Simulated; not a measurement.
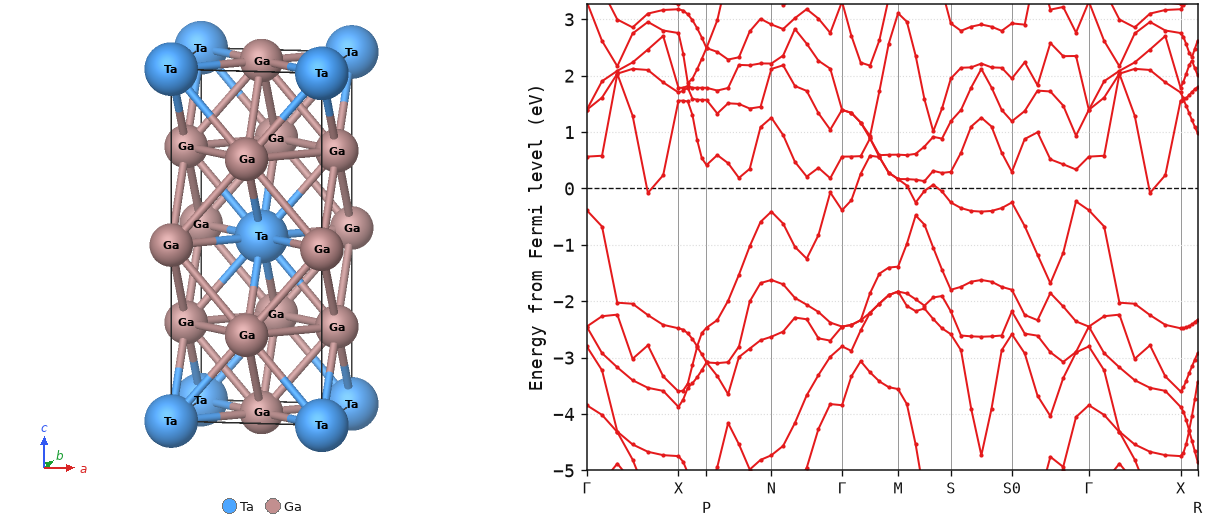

Band structure, beside the structure. Energies are counted from the Fermi level. The path runs straight from each named point to the next. The path has few k points, so lines between them are rough.

Structure: TaGa₃, space group I4/mmm, 4 atoms in the cell.

Computed with an electronic-structure code: DFT with PBE, PAW plane waves, no spin polarisation, 10×10×10 k mesh, 420 eV cutoff, Fermi-Dirac smearing of 0.1 eV.

Question: Is there a gap at the Fermi level?

Answer: A metal: bands cross the Fermi level along this path.

Question: Which levels at Γ lie nearest to the Fermi level?

Answer: At Γ the nearest levels lie 0.39 eV below and 0.56 eV above the Fermi level.

Question: By band count a gap could open at this filling. What closes it?

Answer: The last band that the electron count would fill rises to 0.58 eV above the Fermi level between Γ and M, leaving holes there, and the next band dips to 0.08 eV below it between Γ and X, holding electrons: an overlap of 0.66 eV.

Spin-orbit coupling is left out, which matters for Ta.

The run behind this (4 atoms in its input) needed 50 s of wall time on one thread (processor not recorded). The program was a development build.
